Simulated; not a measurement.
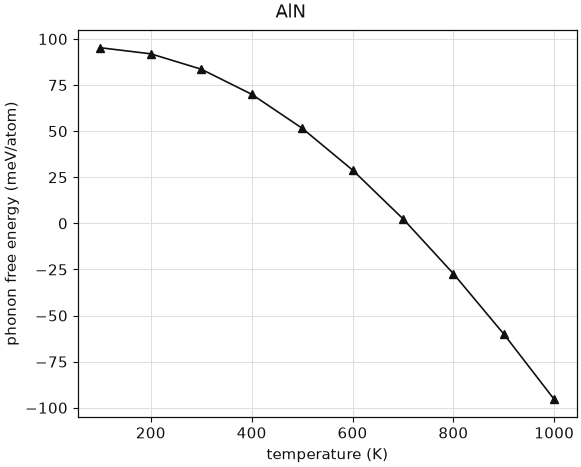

Plotted: phonon free energy against temperature for AlN, space group P6_3mc (No. 186).

Starting cell:
```yaml
crystal:
  lattice:
    - [3.11382, 0.00000, 0.00000]
    - [-1.55691, 2.69665, 0.00000]
    - [0.00000, 0.00000, 4.98359]
  atoms:
    - { symbol: Al, position: [0.33333, 0.66667, 0.00151] }
    - { symbol: Al, position: [0.66667, 0.33333, 0.50151] }
    - { symbol: N, position: [0.33333, 0.66667, 0.38349] }
    - { symbol: N, position: [0.66667, 0.33333, 0.88349] }
```

How it was computed, with an electronic-structure code: plane-wave density functional theory, PAW datasets, Gaussian smearing 0.05 eV: harmonic lattice thermodynamics at fixed volume from displacements in the supercell given; kB is Boltzmann's constant. Level: PBEsol, no spin polarisation.

- PAW set: soft_2
- wave cutoff: 420 eV
- k mesh of unit cell: 8×8×6
- supercell: (2, 2, 2)

From this curve and the settings, what does the calculation give for the phonon entropy and phonon heat capacity at the same points?

The phonon entropy rises from 0.144 kB/atom at temperature 100 K to 4.262 kB/atom at 1000 K. The phonon heat capacity rises from 0.376 kB/atom at temperature 100 K to 2.850 kB/atom at 1000 K.

```csv
temperature (K),phonon entropy (kB/atom),phonon heat capacity (kB/atom)
100,0.144,0.376
200,0.659,1.203
300,1.278,1.846
400,1.867,2.237
500,2.394,2.469
600,2.858,2.613
700,3.268,2.707
800,3.634,2.772
900,3.963,2.817
1000,4.262,2.850
```

The PBEsol phonon run behind this took 41 s (wall time) on 4 threads of Arm Neoverse V2, with a peak memory of 1.1 GiB. The command was `dft run input.yaml --threads 4 --pin off --max-ram 7168MiB --backend cpu --events-out ev --progress --plain --runs-dir out`. The host was shared, and the program was a development build.
